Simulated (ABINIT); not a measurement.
Geometry relaxation of GaN (part 4 of 4)

Continued. System: GaN (4 atoms in the cell). Method: Kohn-Sham DFT of a periodic cell, PBEsol, PseudoDojo NC SR PBEsol v0.4.1 standard, no spin polarisation (ABINIT 10.8.3); cutoff 979.61 eV, 8×8×4 k-mesh, fermi-dirac of 0.05 eV. The structure derives from an entry of the Crystallography Open Database.

Geometry of the input (Å; fractional positions):
```
3.1800  0.0000  0.0000
-1.5900  2.7540  0.0000
0.0000  0.0000  5.1660
Ga 0.6667  0.3333  0.5000
Ga 0.3333  0.6667  0.0000
N  0.6667  0.3333  0.8750
N  0.3333  0.6667  0.3750
```

## Trajectory as extended XYZ, continued
```
4
Lattice="3.1834 0.0000 0.0000 -1.5917 2.7569 0.0000 0.0000 0.0000 5.1872" Properties=species:S:1:pos:R:3:forces:R:3 step=4 energy=-4720.08054
Ga    1.5917    0.9190    2.5895    0.0000   0.0000  -0.0009
Ga    0.0000    1.8380   -0.0041    0.0000   0.0000  -0.0009
N     1.5917    0.9190    4.5429    0.0000   0.0000   0.0009
N     0.0000    1.8380    1.9493    0.0000   0.0000   0.0009
4
Lattice="3.1839 0.0000 0.0000 -1.5919 2.7573 0.0000 0.0000 0.0000 5.1865" Properties=species:S:1:pos:R:3:forces:R:3 step=5 energy=-4720.08054
Ga    1.5919    0.9191    2.5890    0.0000   0.0000  -0.0005
Ga    0.0000    1.8382   -0.0042    0.0000   0.0000  -0.0005
N     1.5919    0.9191    4.5424    0.0000   0.0000   0.0005
N     0.0000    1.8382    1.9492    0.0000   0.0000   0.0005
4
Lattice="3.1839 0.0000 0.0000 -1.5919 2.7573 0.0000 0.0000 0.0000 5.1862" Properties=species:S:1:pos:R:3:forces:R:3 step=6 energy=-4720.08054
Ga    1.5919    0.9191    2.5888    0.0000   0.0000   0.0000
Ga    0.0000    1.8382   -0.0043    0.0000   0.0000   0.0000
N     1.5919    0.9191    4.5422    0.0000   0.0000   0.0000
N     0.0000    1.8382    1.9491    0.0000   0.0000   0.0000
```

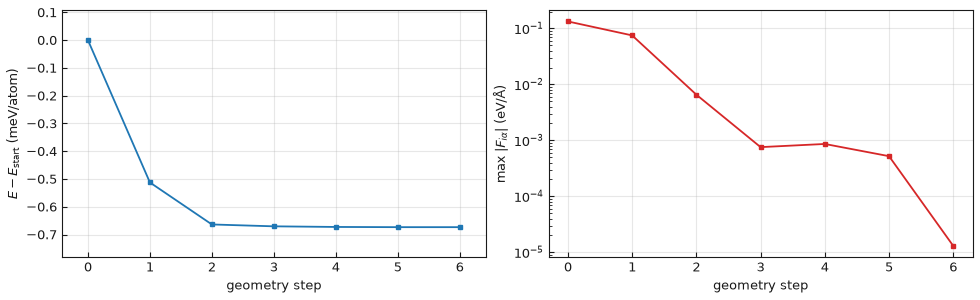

Progress of the relaxation, step by step (steps are counted from 0). The largest moves relative to the cell, 0.004 Å, are those of Ga1, Ga2, N3 and N4. Largest moves by element: Ga 0.004 Å, N 0.004 Å. Cell: a = b 3.180 → 3.184 Å (+0.1 %), c 5.166 → 5.186 Å (+0.4 %). Volume +0.6 %. Among the contacts that change: Ga1–N3 1.937 → 1.953 Å. The space group stays P6_3mc (No. 186). After 6 geometry steps the energy has fallen by 0.7 meV per atom. Largest force component: 0.13 eV/Å at the start, under 0.0001 eV/Å at the end. (Atoms are counted from 1 in the order of the input.)

## Results in brief

| quantity | value |
| --- | --- |
| outcome | converged |
| space group (tolerance 0.01 Å) | P6₃mc (186) |
| electrons treated | 36 |
| free energy | −4720.0805 eV |
| Fermi energy | 6.269 eV |
| gap on the k-point mesh | 1.91 eV |
| pressure | 0.00 GPa |
| final volume | 45.53 Å³ |
| largest force (length of the vector) at the end | under 0.001 eV/Å |
| final cell | a = 3.184 Å, b = 3.184 Å, c = 5.186 Å, α = 90.00°, β = 90.00°, γ = 120.00° |
| wall time | 9.7 min |
| peak memory | 0.12 GiB |

Hardware used: one thread of Arm Neoverse V1. The host was shared with other jobs.
